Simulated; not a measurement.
# Band-structure calculation, with input and output: MgSe2 (part 2 of 2)

The same run, continued: MgSe2 (Pa-3, 12 atoms in the cell); DFT, r2SCAN+rVV10, plane waves, PAW, no spin polarisation; cutoff 500 eV, 4×4×4 k-mesh, Fermi–Dirac smearing of 0.03 eV. The structure derives from a Materials Project entry. The geometry comes from this level: r2scan-rvv10.

Geometry of the input (Å; fractional positions):
```
6.4434  0.0000  0.0000
0.0000  6.4434  0.0000
0.0000  0.0000  6.4434
Mg 0.5000  0.5000  0.0000
Mg 0.5000  0.0000  0.5000
Mg 0.0000  0.5000  0.5000
Mg 0.0000  0.0000  0.0000
Se 0.1065  0.8935  0.3935
Se 0.8935  0.3935  0.1065
Se 0.3935  0.1065  0.8935
Se 0.6065  0.6065  0.6065
Se 0.8935  0.1065  0.6065
Se 0.1065  0.6065  0.8935
Se 0.6065  0.8935  0.1065
Se 0.3935  0.3935  0.3935
```

Output, continued
```
  k-point 10: bands = ["-70.6992", "-70.6992", "-70.6992", "-70.6992", "-40.8056", "-40.8056", "-40.8056", "-40.8056", "-40.7201", "-40.7201", "-40.7201", "-40.7201", "-40.6978", "-40.6978", "-40.6978", "-40.6978", "-40.6974", "-40.6974", "-40.6974", "-40.6974", "-40.6712", "-40.6712", "-40.6712", "-40.6712", "-40.6711", "-40.6711", "-40.6711", "-40.6711", "-40.4739", "-40.4739", "-40.4739", "-40.4739", "-40.4738", "-40.4738", "-40.4738", "-40.4738", "-40.4713", "-40.4713", "-40.4713", "-40.4713", "-40.4710", "-40.4710", "-40.4710", "-40.4710", "-35.8042", "-35.8042", "-35.8042", "-35.8042", "-35.8005", "-35.8005", "-35.8005", "-35.8005", "-35.8002", "-35.8002", "-35.8002", "-35.8002", "-6.8990", "-6.8990", "-6.8990", "-6.8990", "-4.2597", "-4.2597", "-4.2597", "-4.2597", "2.9003", "2.9003", "2.9003", "2.9003", "3.2472", "3.2472", "3.2472", "3.2472", "5.3620", "5.3620", "5.3620", "5.3620", "5.9677", "5.9677", "5.9677", "5.9677", "6.0433", "6.0433", "6.0433", "6.0433", "9.8428", "9.8428", "9.8428", "9.8428", "12.5901", "12.5901", "12.5901"]
```

File rho_z.tsv
```
# z_ang	rho[e/angstrom^3]
# format = dft-planar-average/11
# lattice	6.443416837	0.000000000	0.000000000
# lattice	0.000000000	6.443416837	0.000000000
# lattice	0.000000000	0.000000000	6.443416837
# sites	12
# site	12	3.221708418	3.221708418	0.000000000
# site	12	3.221708418	0.000000000	3.221708418
# site	12	0.000000000	3.221708418	3.221708418
# site	12	0.000000000	0.000000000	0.000000000
# site	34	0.685908446	5.757508391	2.535799972
# site	34	5.757508391	2.535799972	0.685908446
# site	34	2.535799972	0.685908446	5.757508391
# site	34	3.907616864	3.907616864	3.907616864
# site	34	5.757508391	0.685908446	3.907616864
# site	34	0.685908446	3.907616864	5.757508391
# site	34	3.907616864	5.757508391	0.685908446
# site	34	2.535799972	2.535799972	2.535799972
0.000000	9.146471e-1
0.119323	8.741327e-1
0.238645	7.961670e-1
0.357968	7.747071e-1
0.477290	8.586339e-1
0.596613	9.770359e-1
0.715935	9.926689e-1
0.835258	8.484478e-1
0.954580	6.205162e-1
1.073903	4.176409e-1
1.193225	2.863852e-1
1.312548	2.166486e-1
1.431870	1.845011e-1
1.551193	1.732099e-1
1.670515	1.732099e-1
1.789838	1.845011e-1
1.909161	2.166486e-1
2.028483	2.863852e-1
2.147806	4.176409e-1
2.267128	6.205162e-1
2.386451	8.484478e-1
2.505773	9.926689e-1
2.625096	9.770359e-1
2.744418	8.586339e-1
2.863741	7.747071e-1
2.983063	7.961670e-1
3.102386	8.741327e-1
3.221708	9.146471e-1
3.341031	8.741327e-1
3.460353	7.961670e-1
3.579676	7.747071e-1
3.698999	8.586339e-1
3.818321	9.770359e-1
3.937644	9.926689e-1
4.056966	8.484478e-1
4.176289	6.205162e-1
4.295611	4.176409e-1
4.414934	2.863852e-1
4.534256	2.166486e-1
4.653579	1.845011e-1
4.772901	1.732099e-1
4.892224	1.732099e-1
5.011546	1.845011e-1
5.130869	2.166486e-1
5.250191	2.863852e-1
5.369514	4.176409e-1
5.488837	6.205162e-1
5.608159	8.484478e-1
5.727482	9.926689e-1
5.846804	9.770359e-1
5.966127	8.586339e-1
6.085449	7.747071e-1
6.204772	7.961670e-1
6.324094	8.741327e-1
```

File v_z.tsv
```
# z_ang	v_es[eV]	v_tot[eV]
# format = dft-planar-average/11
# xc	r2scan
# density_cutoff_ev	2500
# datasets	Mg=:simpson_from_first_knot:soft:shift=0	Se=:simpson_from_first_knot:soft:shift=0
# lattice	6.443416837	0.000000000	0.000000000
# lattice	0.000000000	6.443416837	0.000000000
# lattice	0.000000000	0.000000000	6.443416837
# sites	12
# site	12	3.221708418	3.221708418	0.000000000
# site	12	3.221708418	0.000000000	3.221708418
# site	12	0.000000000	3.221708418	3.221708418
# site	12	0.000000000	0.000000000	0.000000000
# site	34	0.685908446	5.757508391	2.535799972
# site	34	5.757508391	2.535799972	0.685908446
# site	34	2.535799972	0.685908446	5.757508391
# site	34	3.907616864	3.907616864	3.907616864
# site	34	5.757508391	0.685908446	3.907616864
# site	34	0.685908446	3.907616864	5.757508391
# site	34	3.907616864	5.757508391	0.685908446
# site	34	2.535799972	2.535799972	2.535799972
0.000000	1.828048e-1	-1.107836e1
0.119323	5.709428e-1	-1.064503e1
0.238645	1.549191e0	-9.525851e0
0.357968	2.741287e0	-8.085238e0
0.477290	3.898266e0	-6.567726e0
0.596613	4.907918e0	-5.145222e0
0.715935	5.702688e0	-3.995544e0
0.835258	6.305738e0	-3.148435e0
0.954580	6.800619e0	-2.463410e0
1.073903	7.252329e0	-1.835622e0
1.193225	7.694032e0	-1.264454e0
1.312548	8.167532e0	-6.332287e-1
1.431870	8.681242e0	-6.303428e-4
1.551193	9.071180e0	4.439197e-1
1.670515	9.071180e0	4.439197e-1
1.789838	8.681242e0	-6.303428e-4
1.909161	8.167532e0	-6.332287e-1
2.028483	7.694032e0	-1.264454e0
2.147806	7.252329e0	-1.835622e0
2.267128	6.800619e0	-2.463410e0
2.386451	6.305738e0	-3.148435e0
2.505773	5.702688e0	-3.995544e0
2.625096	4.907918e0	-5.145222e0
2.744418	3.898266e0	-6.567726e0
2.863741	2.741287e0	-8.085238e0
2.983063	1.549191e0	-9.525851e0
3.102386	5.709428e-1	-1.064503e1
3.221708	1.828048e-1	-1.107836e1
3.341031	5.709428e-1	-1.064503e1
3.460353	1.549191e0	-9.525851e0
3.579676	2.741287e0	-8.085238e0
3.698999	3.898266e0	-6.567726e0
3.818321	4.907918e0	-5.145222e0
3.937644	5.702688e0	-3.995544e0
4.056966	6.305738e0	-3.148435e0
4.176289	6.800619e0	-2.463410e0
4.295611	7.252329e0	-1.835622e0
4.414934	7.694032e0	-1.264454e0
4.534256	8.167532e0	-6.332287e-1
4.653579	8.681242e0	-6.303428e-4
4.772901	9.071180e0	4.439197e-1
4.892224	9.071180e0	4.439197e-1
5.011546	8.681242e0	-6.303428e-4
5.130869	8.167532e0	-6.332287e-1
5.250191	7.694032e0	-1.264454e0
5.369514	7.252329e0	-1.835622e0
5.488837	6.800619e0	-2.463410e0
5.608159	6.305738e0	-3.148435e0
5.727482	5.702688e0	-3.995544e0
5.846804	4.907918e0	-5.145222e0
5.966127	3.898266e0	-6.567726e0
6.085449	2.741287e0	-8.085238e0
6.204772	1.549191e0	-9.525851e0
6.324094	5.709428e-1	-1.064503e1
```

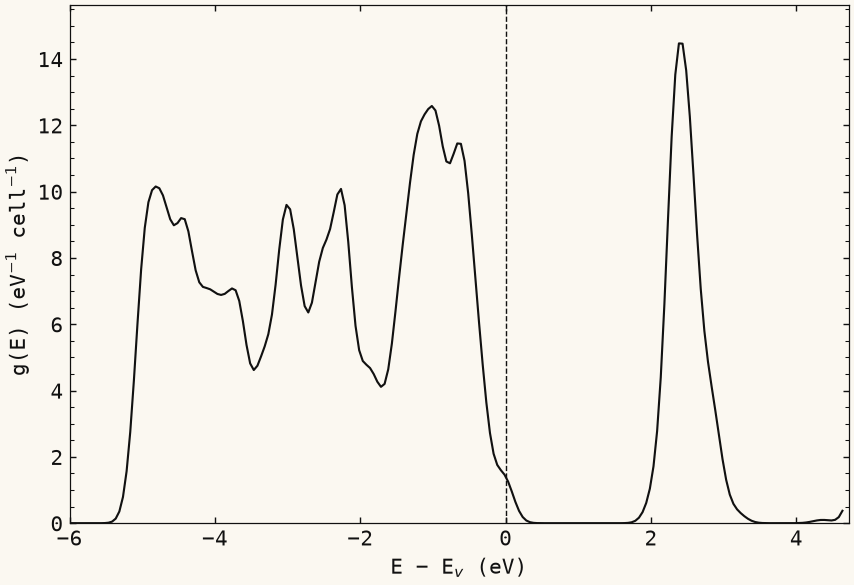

Figure 1. Density of states (the curve is built from the levels of the k mesh with Gaussians 0.3 eV wide, which also blur the band edges), with energies from the valence-band top. There is a gap of 2.07 eV on the k-point mesh. Small ripples come from the finite k-point mesh.

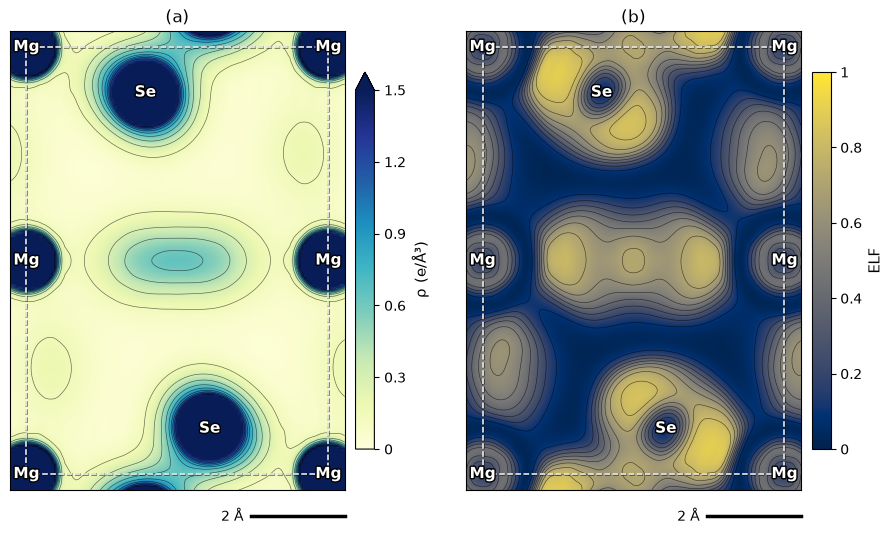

Figure 2. (a) valence pseudo-density; (b) electron localisation function on the (110) plane of the conventional cell. Away from the nuclei the density in this plane falls to 0.03 e/Å³ at its lowest. In a PAW calculation such maps are meaningful between the atoms, not at the nuclei.

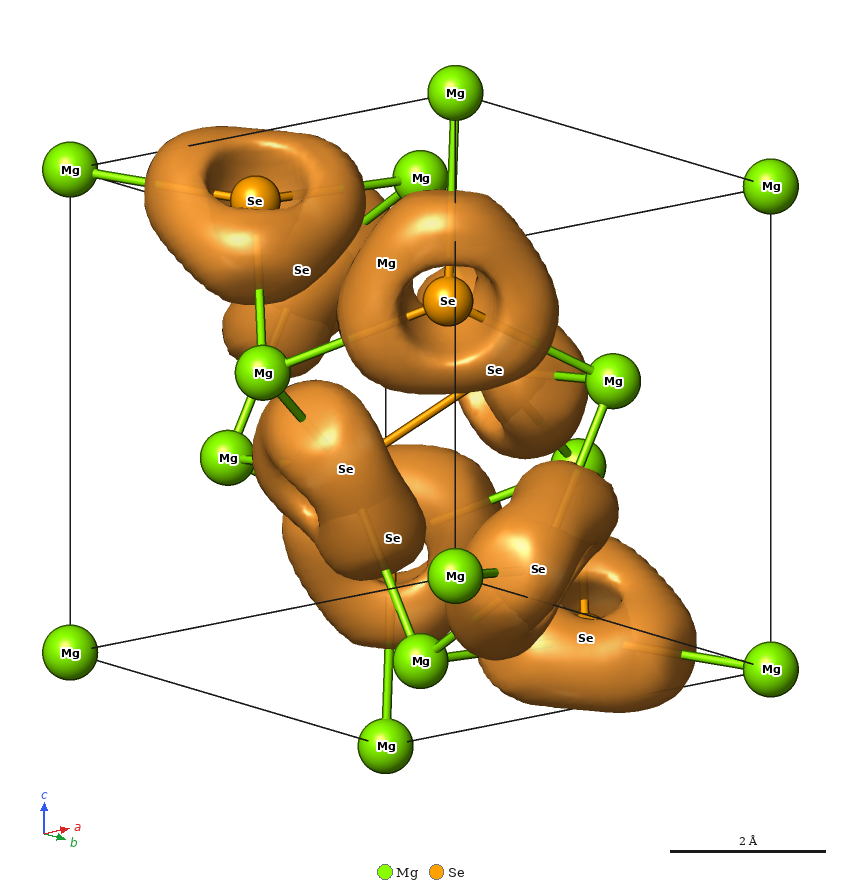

Figure 3. Isosurface of the ELF at 0.75 (orange), seen at an oblique angle. Core shells and regions of very low density are left out. Sticks mark near contacts. The outline is the cell set on symmetry axes. Values along some short contacts: Se–Se (2.38 Å): the ELF peaks at about 0.70 between the atoms. Mg–Se (2.72 Å): the ELF is about 0.85 at the midpoint (ionic bonding with no shared pair).

Summary

| quantity | value |
| --- | --- |
| outcome | converged |
| space group (tolerance 0.01 Å) | Pa-3 (205) |
| electrons treated | 168 |
| free energy | −51530.5131 eV |
| Fermi energy | 8.311 eV |
| gap on the k-point mesh | 2.07 eV |
| pressure | −0.01 GPa |
| largest force (length of the vector) | 0.001 eV/Å |
| hardware | 4 threads of Arm Neoverse V2, 112 GiB of memory available, shared host |
| wall time | 16 s (CPU time 63 s) |
| peak memory | 1.6 GiB |
